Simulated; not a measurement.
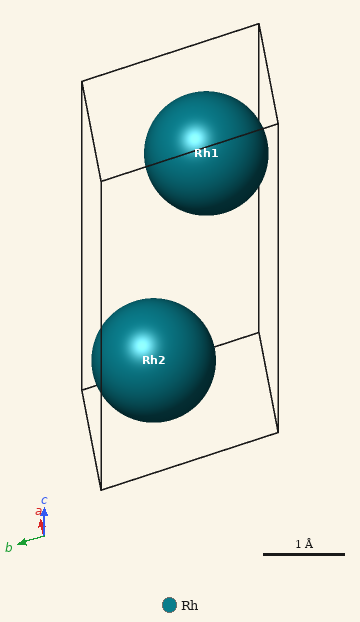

The structure as given in the input (spheres-only view of the cell of the calculation, seen at an oblique angle; atoms are numbered from 1 in the order of the input). An atom can appear more than once, as a periodic image.

Geometry relaxation of Rh

System: Rh (2 atoms in the cell).
Method: DFT PBEsol, scalar-relativistic, plane waves, PAW, no spin polarisation.

The structure derives from a Materials Project entry. It belongs to a series of runs on one base structure; here: relaxed at -1 GPa. Figures and captions count atoms from 1; the log counts them from 0 in places.

Log:
```
Engine: dft, x86_64-unknown-linux-gnu
Pseudopotentials: kind: paw
Pseudopotential: Rh, paw, valence charge 17, recommended cutoff 420 eV (normal), Rh.paw
Functional definition: PBEsol
  exchange = pbesol_x
  correlation = pbesol_c
Crystal: 2 atoms, lattice volume = 27.370 Å³
Basis set: ecut = 420 eV, 549 PW (Γ), exchange–correlation on 40×40×60 points (8 copies of the dense FFT grid, shifted against one another)
Bands: 21, of which v1, the nominal top of the filled ones, is band 17 counted from 1 (16 counted from 0)
Symmetry: 24 space group operations
Space group: P63/mmc (ITA 194), of the structure as read, at distance tolerance 3.0e-5 Å
k-points: 222 of 3240
Non-local potential: Rh, projectors of the file, l = 0: 3, l = 1: 2, l = 2: 2, l = 3: 1
PAW form: soft (Blöchl's): semilocal exchange-correlation on the pseudo side does not see the compensation charge
PAW frozen core: Rh, regenerated for the run's functional, and the local potential with it (the file was generated under x = pbe(κ = 0.804, μ = 0.2195149727645171), c = pbe(β = 0.06672455060314922))
PAW one-centre angular grid: Rh, 590 points (default); XC on 64 Gauss nodes
Initial density: superposition of atomic densities (neutral atoms: chi_scale 0, normalization atom), corrected by the library's trained network
Initial wavefunctions: pseudopotential atomic-orbital guess
Functional: x = pbesol(κ = 0.804, μ = 0.12345679012345678), c = pbesol(β = 0.046)
SCF iter   1: F=—  HF=-12677.424172 eV  |F-HF|=—  |Δ(HF+E_count)|=         —  Δρ=1.32e-2  dr2=3.02e-2  ethr=1.77e-3  ⟨swp⟩=4.7  Hψ=17975  notcnv=0
preconditioner: auto → none  [metal: Δε(μ)=0.015 eV  Ē_g=7.637 eV  σ=0.100 eV  W_gap=0.08  n_scr=8 (ndim 8)  ℏωp=30.1 eV  f_vac=0.000  D(μ)=3.08/eV (n_scr^D=36)  sad-step TF]
SCF iter   2: F=—  HF=-12677.419822 eV  |F-HF|=—  |Δ(HF+E_count)|=   4.35e-3  Δρ=6.89e-3  dr2=8.20e-3  ethr=8.89e-5  ⟨swp⟩=1.5  Hψ=7461  notcnv=0
SCF iter   3: F=—  HF=-12677.417414 eV  |F-HF|=—  |Δ(HF+E_count)|=   2.41e-3  Δρ=4.61e-4  dr2=2.02e-5  ethr=2.41e-5  ⟨swp⟩=2.0  Hψ=6532  notcnv=0
SCF iter   4: F=—  HF=-12677.417433 eV  |F-HF|=—  |Δ(HF+E_count)|=   1.85e-5  Δρ=8.10e-5  dr2=4.45e-7  ethr=5.95e-8  ⟨swp⟩=2.2  Hψ=7405  notcnv=0
iter 5 did not close the SCF: its close was put off for the readings that it lacked (scf_convergence_deferred on its scf_iter line)
SCF iter   5: F=-12677.417433 eV  HF=-12677.417433 eV  |F-HF|=3.31e-8  |Δ(HF+E_count)|=   8.51e-9  Δρ=2.49e-5  dr2=5.55e-8  ethr=1.31e-9  ⟨swp⟩=2.7  Hψ=8898  notcnv=0
SCF iter   6: F=-12677.417433 eV  HF=-12677.417433 eV  |F-HF|=5.24e-10  |Δ(HF+E_count)|=   1.73e-8  Δρ=3.31e-6  dr2=1.14e-9  ethr=1.63e-10  ⟨swp⟩=5.3  Hψ=28052  notcnv=0
SCF 1 converged in 6 iterations: F = -12677.417433 eV  dr2 = 1.14e-9
  greatest PAW one-centre occupation: 1.000 electrons in one spin orbital (limit 2), on the Rh atom at site 1 (counted from 0), in its partial waves of l = 0
relax step   1: F+E_penalty+E_count = -12677.41743280 eV  Δ(F+E_penalty+E_count) = +0.000e0 eV  max|allowed force component| = 1.850e-17 eV/Å  Δτ_max = 0.0000 Å  P = -2.802 GPa  Ω = 27.370 Å³  (6 SCF iters, dr2 threshold 1.00e-7 eV, accepted)
Crystal: 2 atoms, lattice volume = 27.045 Å³
Basis set: ecut = 420 eV, 537 PW (Γ), exchange–correlation on 40×40×60 points (8 copies of the dense FFT grid, shifted against one another)
Initial density: handed on by an earlier stage of this run
Initial wavefunctions: those handed on with the density
iter 1 solved again at ethr=8.32e-7 eV; its pass at ethr=3.10e-3 eV (dr2=2.83e-4 eV) is discarded
SCF iter   1: F=—  HF=-12677.419945 eV  |F-HF|=—  |Δ(HF+E_count)|=         —  Δρ=1.15e-3  dr2=3.20e-4  ethr=8.32e-7  ⟨swp⟩=2.0  Hψ=23694  notcnv=0
preconditioner: auto → none  [metal: Δε(μ)=0.002 eV  Ē_g=7.741 eV  σ=0.100 eV  W_gap=0.01  n_scr=8 (ndim 8)  ℏωp=30.3 eV  f_vac=0.000  D(μ)=3.09/eV (n_scr^D=36)]
SCF iter   2: F=—  HF=-12677.419870 eV  |F-HF|=—  |Δ(HF+E_count)|=   7.52e-5  Δρ=4.07e-4  dr2=1.61e-5  ethr=8.32e-7  ⟨swp⟩=2.0  Hψ=6553  notcnv=0
SCF iter   3: F=—  HF=-12677.419864 eV  |F-HF|=—  |Δ(HF+E_count)|=   6.14e-6  Δρ=1.44e-4  dr2=2.20e-6  ethr=4.72e-8  ⟨swp⟩=1.0  Hψ=4662  notcnv=0
iter 4 did not close the SCF: its close was put off for the readings that it lacked (scf_convergence_deferred on its scf_iter line)
SCF iter   4: F=-12677.419864 eV  HF=-12677.419864 eV  |F-HF|=1.95e-9  |Δ(HF+E_count)|=   1.39e-7  Δρ=8.35e-6  dr2=3.49e-9  ethr=6.48e-9  ⟨swp⟩=2.0  Hψ=6535  notcnv=0
iter 5 did not close the SCF: its close was put off for the readings that it lacked (scf_convergence_deferred on its scf_iter line)
SCF iter   5: F=-12677.419864 eV  HF=-12677.419864 eV  |F-HF|=1.58e-10  |Δ(HF+E_count)|=   5.05e-9  Δρ=1.82e-6  dr2=2.58e-10  ethr=1.03e-11  ⟨swp⟩=2.1  Hψ=8420  notcnv=0
SCF iter   6: F=-12677.419864 eV  HF=-12677.419864 eV  |F-HF|=7.28e-12  |Δ(HF+E_count)|=  8.73e-11  Δρ=2.67e-7  dr2=7.43e-12  ethr=1.00e-12  ⟨swp⟩=4.0  Hψ=23244  notcnv=0
SCF 2 converged in 6 iterations: F = -12677.419864 eV  dr2 = 7.43e-12
relax step   2: F+E_penalty+E_count = -12677.41986398 eV  Δ(F+E_penalty+E_count) = -2.431e-3 eV  max|allowed force component| = 1.850e-17 eV/Å  Δτ_max = 0.0000 Å  P = +0.628 GPa  Ω = 27.045 Å³  energy of the carried Pulay correction = +1.859e-4 eV  (6 SCF iters, dr2 threshold 2.00e-7 eV, accepted)
Crystal: 2 atoms, lattice volume = 27.198 Å³
iter 1 solved again at ethr=1.67e-7 eV; its pass at ethr=3.10e-3 eV (dr2=5.68e-5 eV) is discarded
SCF iter   1: F=—  HF=-12677.419604 eV  |F-HF|=—  |Δ(HF+E_count)|=         —  Δρ=5.42e-4  dr2=7.15e-5  ethr=1.67e-7  ⟨swp⟩=2.0  Hψ=23277  notcnv=0
preconditioner: auto → none  [metal: Δε(μ)=0.005 eV  Ē_g=7.688 eV  σ=0.100 eV  W_gap=0.03  n_scr=8 (ndim 8)  ℏωp=30.2 eV  f_vac=0.000  D(μ)=3.13/eV (n_scr^D=36)]
SCF iter   2: F=—  HF=-12677.419584 eV  |F-HF|=—  |Δ(HF+E_count)|=   2.01e-5  Δρ=1.93e-4  dr2=3.65e-6  ethr=1.67e-7  ⟨swp⟩=2.0  Hψ=6583  notcnv=0
SCF iter   3: F=—  HF=-12677.419584 eV  |F-HF|=—  |Δ(HF+E_count)|=   4.52e-8  Δρ=6.79e-5  dr2=4.95e-7  ethr=1.07e-8  ⟨swp⟩=1.0  Hψ=4662  notcnv=0
iter 4 did not close the SCF: its close was put off for the readings that it lacked (scf_convergence_deferred on its scf_iter line)
SCF iter   4: F=-12677.419584 eV  HF=-12677.419584 eV  |F-HF|=4.67e-10  |Δ(HF+E_count)|=   3.53e-8  Δρ=3.92e-6  dr2=7.31e-10  ethr=1.46e-9  ⟨swp⟩=1.9  Hψ=6482  notcnv=0
iter 5 did not close the SCF: its close was put off for the readings that it lacked (scf_convergence_deferred on its scf_iter line)
SCF iter   5: F=-12677.419584 eV  HF=-12677.419584 eV  |F-HF|=2.18e-11  |Δ(HF+E_count)|=  9.99e-10  Δρ=7.54e-7  dr2=4.64e-11  ethr=2.15e-12  ⟨swp⟩=2.1  Hψ=8485  notcnv=0
SCF iter   6: F=-12677.419584 eV  HF=-12677.419584 eV  |F-HF|=3.64e-12  |Δ(HF+E_count)|=  1.09e-11  Δρ=1.23e-7  dr2=1.47e-12  ethr=1.00e-12  ⟨swp⟩=4.1  Hψ=20636  notcnv=0
SCF 3 converged in 6 iterations: F = -12677.419584 eV  dr2 = 1.47e-12
relax step   3: F+E_penalty+E_count = -12677.41958369 eV  Δ(F+E_penalty+E_count) = +2.803e-4 eV  max|allowed force component| = 5.551e-17 eV/Å  Δτ_max = 0.0000 Å  P = -1.021 GPa  Ω = 27.198 Å³  energy of the carried Pulay correction = +9.787e-5 eV  (6 SCF iters, dr2 threshold 2.00e-7 eV, accepted)
Basis set: ecut = 420 eV, 537 PW (Γ), exchange–correlation on 36×36×60 points (8 copies of the dense FFT grid, shifted against one another)
Initial wavefunctions: pseudopotential atomic-orbital guess (no wavefunctions were taken with the density)
iter 1 solved again at ethr=2.21e-8 eV; its pass at ethr=3.10e-3 eV (dr2=7.53e-6 eV) is discarded
SCF iter   1: F=—  HF=-12677.419490 eV  |F-HF|=—  |Δ(HF+E_count)|=         —  Δρ=1.25e-5  dr2=5.90e-9  ethr=2.21e-8  ⟨swp⟩=3.3  Hψ=31747  notcnv=0
preconditioner: auto → none  [metal: Δε(μ)=0.004 eV  Ē_g=7.688 eV  σ=0.100 eV  W_gap=0.03  n_scr=8 (ndim 8)  ℏωp=30.2 eV  f_vac=0.000  D(μ)=3.12/eV (n_scr^D=36)]
SCF iter   2: F=—  HF=-12677.419479 eV  |F-HF|=—  |Δ(HF+E_count)|=   1.12e-5  Δρ=6.09e-6  dr2=1.10e-9  ethr=1.74e-11  ⟨swp⟩=2.6  Hψ=8822  notcnv=0
iter 3 did not close the SCF: its close was put off for the readings that it lacked (scf_convergence_deferred on its scf_iter line)
SCF iter   3: F=-12677.419479 eV  HF=-12677.419479 eV  |F-HF|=2.55e-11  |Δ(HF+E_count)|=   1.20e-9  Δρ=9.11e-7  dr2=3.77e-11  ethr=3.25e-12  ⟨swp⟩=2.0  Hψ=8466  notcnv=0
iter 4 did not close the SCF: its close was put off for the readings that it lacked (scf_convergence_deferred on its scf_iter line)
SCF iter   4: F=-12677.419479 eV  HF=-12677.419479 eV  |F-HF|=1.82e-12  |Δ(HF+E_count)|=  3.64e-11  Δρ=1.75e-7  dr2=1.46e-12  ethr=1.00e-12  ⟨swp⟩=1.0  Hψ=4662  notcnv=0
iter 5 did not close the SCF: its close was put off for the readings that it lacked (scf_convergence_deferred on its scf_iter line)
SCF iter   5: F=-12677.419479 eV  HF=-12677.419479 eV  |F-HF|=3.64e-12  |Δ(HF+E_count)|=  1.82e-12  Δρ=3.21e-8  dr2=5.53e-14  ethr=1.00e-12  ⟨swp⟩=1.0  Hψ=4662  notcnv=0
iter 6 did not close the SCF: its close was put off for the readings that it lacked (scf_convergence_deferred on its scf_iter line)
SCF iter   6: F=-12677.419479 eV  HF=-12677.419479 eV  |F-HF|=1.82e-12  |Δ(HF+E_count)|=  3.64e-12  Δρ=7.17e-9  dr2=2.62e-15  ethr=1.00e-12  ⟨swp⟩=1.0  Hψ=4662  notcnv=0
SCF iter   7: F=-12677.419479 eV  HF=-12677.419479 eV  |F-HF|=0.00e0  |Δ(HF+E_count)|=  3.64e-12  Δρ=1.68e-9  dr2=1.39e-16  ethr=1.00e-12  ⟨swp⟩=2.1  Hψ=12852  notcnv=0
SCF 4 converged in 7 iterations: F = -12677.419479 eV  dr2 = 1.39e-16
relax step   4: F+E_penalty+E_count = -12677.41947893 eV  Δ(F+E_penalty+E_count) = +1.048e-4 eV  max|allowed force component| = 6.245e-17 eV/Å  Δτ_max = 0.0000 Å  P = -1.020 GPa  Ω = 27.198 Å³  stress off target by 3.24e-2 GPa  SCF on the basis re-selected at this cell (its energy is not comparable with the rows above)  (7 SCF iters)
```

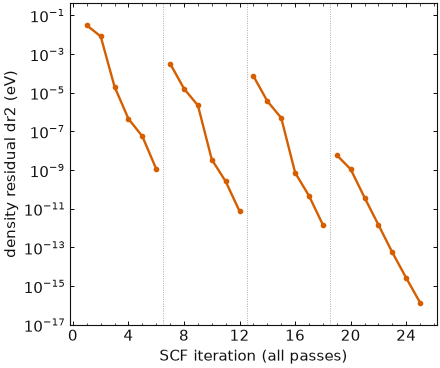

Convergence of the self-consistent field: density residual dr2 against the SCF iteration. The dotted lines part the SCF passes of the relaxation: geometry steps, rejected trials and re-solves on a re-selected basis. The passes take 6, 6, 6 and 7 iterations.

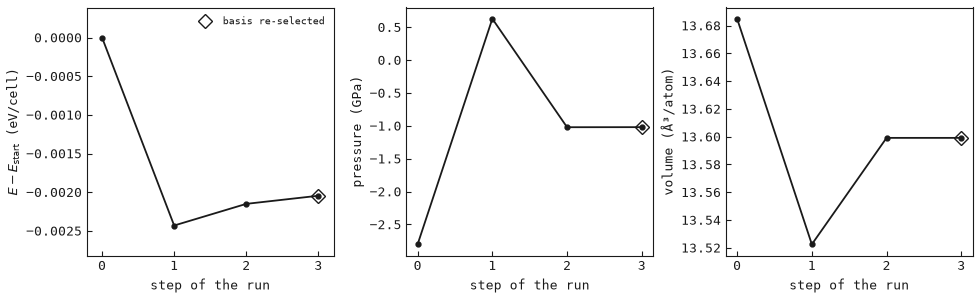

Progress of the relaxation, step by step (the first geometry is step 0 here and step 1 in the log). No atom moves by more than 0.005 Å relative to the cell. Cell: a = b 2.698 → 2.692 Å (−0.2 %), c 4.343 → 4.334 Å (−0.2 %). Volume −0.6 %. Distances before and after: Rh1–Rh2 2.672 → 2.667 Å, Rh1–Rh1 2.698 → 2.692 Å. The space group stays P6_3/mmc (No. 194). Over 2 geometry steps the energy falls by 2.2 meV per cell of the calculation. All forces vanish by symmetry, so only the cell relaxes. The pressure goes from −2.80 to −1.02 GPa. A last SCF at the same geometry on a re-selected plane-wave basis shifts the energy by +0.1 meV per cell of the calculation. (Atoms are counted from 1 in the order of the input.)

```
basis re-selected at this cell: Δ(F+E_penalty+E_count) = +1.048e-4 eV, ΔP = +0.001 GPa vs the last step (what re-selecting the basis moved, of the pressure what is left beyond the Pulay correction that the steps carried, after the strain that the cell walked since its last selection, with what the two solves' SCF thresholds leave and, on support functions, any second-order correction that the steps lacked; it is no measure of the basis error at this ecutwfc). The dense FFT grid was sized anew with the basis: this SCF ran on 18×18×30 points, the steps before it on 20×20×30, so part of this shift can come from that change (see relax.cell in the input reference). This SCF's stress stands 3.24e-2 GPa from its target on what of the cell is left free (relax.cell.stress_tol is 8.00e-2 GPa) and its largest allowed force component is 6.25e-17 eV/Å (relax.f_tol is 8.00e-3 eV/Å): within both
SCF converged after 7 iterations
Free energy (F): -12677.419479 eV
Harris-Foulkes:  -12677.419479 eV  (|F-HF|=0.00e0)
Internal energy: -12677.403866 eV  (E = F + TS)
E sigma→0 (E₀):  -12677.411672 eV
Entropy (-TS):   -0.015613 eV (-7.806 meV/atom)
Fermi energy:    22.669746 eV
--- Per-component energies (eV) ---
  E_band       = -165.249606
  E_kinetic    = 1147.160798
  E_local      = -3101.332183  (includes V_loc(G=0)·N_el)
  E_nonlocal   = 712.725283
  E_hartree    = 1087.867355
  E_xc         = -441.485904
  E_vxc        = -556.281250  (∫ρ·V_xc dr)
  E_paw        = -7047.655853  (= ΣΔE_a)
  E_vpaw       = -543.258571  (= ΣTr[D̂ρ^β])
  E_aug_tail   = 0.001607  (compensation charges beyond the density's cutoff)
  E_ewald      = -5035.237368
  E_core_change = 0.552399  (= ΣΔE_core)
  E_smearing   = -0.015613  (= −TS)
  E_closure    = -0.000000  (closes the sum)
  Σ components = -12677.419479   (vs F -12677.419479, Δ=0.00e0)
--- Forces (eV/Å), atoms counted from 1 ---
  atom   1  Rh     0.00000000     0.00000000     0.00000000
  atom   2  Rh     0.00000000    -0.00000000     0.00000000
  max |Σ_I F_I| component: 4.63e-18 eV/Å
--- Stress (GPa, compression-positive) ---
       -1.013865      -0.000000       0.000000
        0.000000      -1.013865       0.000000
        0.000000       0.000000      -1.032424
  P = ⅓ Tr σ = -1.0201 GPa (-10.201 kbar)
--- Band table (eV; the first three rows and the last of 222) ---
  k-point 0: bands = ["-56.2717", "-56.1451", "-24.5508", "-23.8545", "-23.8545", "-23.7567", "-23.7398", "-23.7398", "14.4225", "16.3003", "19.5104", "19.5476", "19.5476", "20.0957", "20.0957", "20.6669", "20.6669", "22.7961", "22.7961", "23.3278", "31.4025"]
  k-point 1: bands = ["-56.2687", "-56.1482", "-24.5320", "-23.8517", "-23.8517", "-23.7769", "-23.7426", "-23.7426", "14.5274", "16.3296", "19.4671", "19.4966", "19.4966", "20.0447", "20.0447", "20.7891", "20.7891", "22.7931", "22.7931", "22.9346", "31.9196"]
  k-point 2: bands = ["-56.2597", "-56.1573", "-24.4774", "-23.8436", "-23.8436", "-23.8351", "-23.7508", "-23.7508", "14.8312", "16.4061", "19.3527", "19.4037", "19.4037", "19.9102", "19.9102", "21.0880", "21.0880", "22.0011", "22.7656", "22.7656", "33.2228"]
  k-point 221: bands = ["-56.1246", "-56.1246", "-24.3668", "-24.3668", "-24.1871", "-24.1871", "-23.8903", "-23.8903", "17.6804", "17.6804", "18.2378", "18.2378", "19.4370", "19.4370", "20.7577", "20.7577", "22.8592", "22.8592", "30.1726", "30.1726", "32.2966"]
--- Relaxed structure (3 steps of the walk, 3 accepted, 1 SCFs on fresh bases) ---
  F+E_penalty+E_count = -12677.41947893 eV   max|allowed force component| = 6.245e-17 eV/Å   (the final SCF, on the basis selected at the relaxed cell)
  cell:  # Å, volume = 27.1983 Å³
    - [2.6919461455340326, 0.0, 0.0]
    - [-1.3459730727670163, 2.3312937476520736, 0.0]
    - [0.0, 0.0, 4.333893058405744]
  atoms:
    - { symbol: Rh, position: [0.6666666666666665, 0.3333333333333333, 0.75] }
    - { symbol: Rh, position: [0.3333333333333333, 0.6666666666666666, 0.25] }
```

Trajectory as extended XYZ (Å, eV, eV/Å), 4 frames, from step=1 to step=4:
```
2
Lattice="2.6975 0.0000 0.0000 -1.3488 2.3361 0.0000 0.0000 0.0000 4.3432" Properties=species:S:1:pos:R:3:forces:R:3 step=1 energy=-12677.41743 pressure_GPa=-2.80
Rh    1.3488    0.7787    3.2574    0.0000   0.0000   0.0000
Rh    0.0000    1.5574    1.0858    0.0000   0.0000   0.0000
2
Lattice="2.6868 0.0000 0.0000 -1.3434 2.3268 0.0000 0.0000 0.0000 4.3261" Properties=species:S:1:pos:R:3:forces:R:3 step=2 energy=-12677.41986 pressure_GPa=0.63
Rh    1.3434    0.7756    3.2446    0.0000   0.0000   0.0000
Rh    0.0000    1.5512    1.0815    0.0000   0.0000   0.0000
2
Lattice="2.6919 0.0000 0.0000 -1.3460 2.3313 0.0000 0.0000 0.0000 4.3339" Properties=species:S:1:pos:R:3:forces:R:3 step=3 energy=-12677.41958 pressure_GPa=-1.02
Rh    1.3460    0.7771    3.2504    0.0000   0.0000   0.0000
Rh    0.0000    1.5542    1.0835    0.0000   0.0000   0.0000
2
Lattice="2.6919 0.0000 0.0000 -1.3460 2.3313 0.0000 0.0000 0.0000 4.3339" Properties=species:S:1:pos:R:3:forces:R:3 step=4 energy=-12677.41948 pressure_GPa=-1.02
Rh    1.3460    0.7771    3.2504    0.0000   0.0000   0.0000
Rh    0.0000    1.5542    1.0835    0.0000   0.0000   0.0000
```

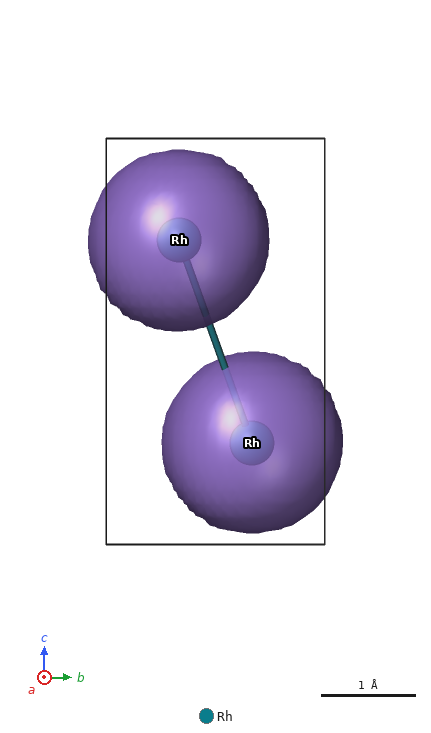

Isosurface of the valence electron density at 0.8 e/Å³ (purple), seen along the a axis. Sticks mark near contacts. The outline is the cell set on symmetry axes. At this value the density breaks into separate islands; it holds about 80 % of the electrons treated as valence (semicore included). It is pinched off along the Rh–Rh (2.67 Å) contacts. On the grid the lowest density along these lines, outside the cores, is 0.39 e/Å³ (Rh–Rh, 2.67 Å). The plotted fields are those of the smooth pseudo-waves, so they aren't physical inside the PAW spheres.

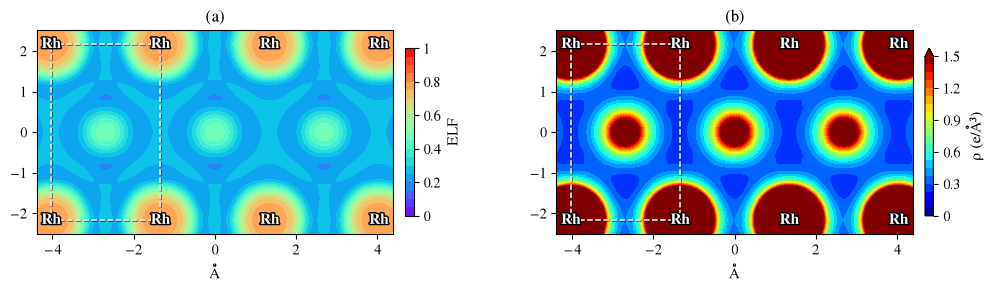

(a) ELF; (b) valence charge density (pseudo) on the (010) plane of the conventional cell. Atoms in the plane: Rh. Rh–Rh (2.69 Å): ρ is about 0.37 e/Å³ halfway; the ELF is about 0.25 at the midpoint (no shared electron pair). Away from the nuclei the density in this plane falls to 0.26 e/Å³ at its lowest. The strong features right at Rh lie inside the PAW spheres (semicore, d or f shells) and say nothing about bonding.

The run was set up as follows.

The input:
```yaml
crystal:
  lattice:
    - [2.697531927, 0.0, 0.0]
    - [-1.3487659635, 2.3361311763, 0.0]
    - [0.0, 0.0, 4.3431820577]
  atoms:
    - { symbol: Rh, position: [0.6666666667, 0.3333333333, 0.75] }
    - { symbol: Rh, position: [0.3333333333, 0.6666666667, 0.25] }
basis:
  ecutwfc: 420
kpoints:
  mp_grid: { grid: [18, 18, 10] }
hamiltonian:
  xc: pbesol
scf:
  occupations: { method: gaussian, width: 0.1 }
output:
  forces: true
  stress: true
  eigenvalues: true
  write_density: true
  write_potential: true
  elf: true
  volumetric_format: npy
relax:
  adjacent_minimum: "off"
  f_tol: 0.008
  max_steps: 50
  cell: { stress_tol: 0.08, p_target: -1.0 }
```

Command:
```bash
dft run input.yaml --threads 1 --pin off --max-ram 2560MiB --backend cpu --events-out ev --progress --plain --runs-dir out
```

Key numbers:

- outcome: converged
- space group (tolerance 0.01 Å): P6₃/mmc (194)
- electrons treated: 34
- free energy: −12677.4195 eV
- Fermi energy: 22.670 eV
- gap on the k-point mesh: none (metallic)
- pressure: −1.02 GPa
- final volume: 27.20 Å³
- largest force (length of the vector) at the end: under 0.001 eV/Å
- final cell: a = 2.692 Å, b = 2.692 Å, c = 4.334 Å, α = 90.00°, β = 90.00°, γ = 120.00°
- hardware: 1 thread of Intel Xeon (Granite Rapids), 32 GiB of memory available, shared host
- wall time: 14 s
- peak memory: 0.45 GiB
